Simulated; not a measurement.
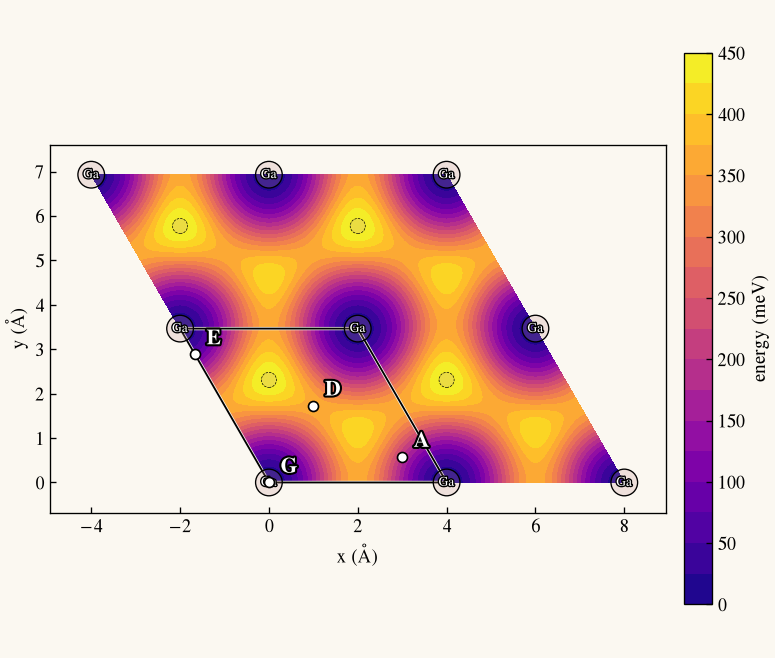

Cu on a GaAs(001) slab cut from the P6_3mc phase, its upper half relaxed before the scan (8 atoms of substrate and one adsorbate in a 1 × 1 cell). 
- Cu is moved over the surface cell at a fixed height above a rigid substrate; the origin of the map has the adsorbate above Ga8; the height is held at 2.80 Å.
- Places are given modulo a cell vector. The map is drawn in real space over the plane of the surface.
- The grid has 6 × 6 points; 10 points were computed and 26 follow by symmetry.
- All energies are given in meV relative to the lowest grid point.
- With one adsorbate in each 1 × 1 cell, its nearest image is 4.0 Å away, so neighbouring adsorbates interact. At a fixed height the lowest place need not be the adsorption site.
- Theory: DFT PBE+D3(BJ), scalar-relativistic, plane waves, PAW. Settings: cutoff 420 eV, k-mesh 9×9×1, gaussian smearing 0.05 eV, spin-polarised.

The picture shows filled contours, labelled circles for the atoms of the top layer and small ones for the second layer, the outline of one cell of the 2 × 2 shown, lettered points. Between grid points the surface is interpolated.

Q: Is G the lowest point of the computed grid?

A: Yes. G, at the top site over a surface Ga atom, (0/6, 0/6) of the cell vectors, has the lowest energy of the grid.

Q: What kind of point is each of A, D, G: minimum, saddle, maximum or slope?

A: A: on a slope; D: saddle point; G: minimum. (In these two coordinates alone; a stationary point may lie a little off the grid point.)

Q: Rank the lettered points by energy, lowest first.

A: G (0 meV), E (75 meV), A (193 meV), D (363 meV).

PAW datasets: the set soft_1.

Cost: the run behind this (9 atoms in its input) took 31 min on 4 threads of Arm Neoverse V1. Command: `dft run input.yaml --threads 4 --pin off --max-ram 12288MiB --backend cpu --events-out ev --progress --plain --runs-dir out`. The host was shared, so the time is rough. The program was a development build.
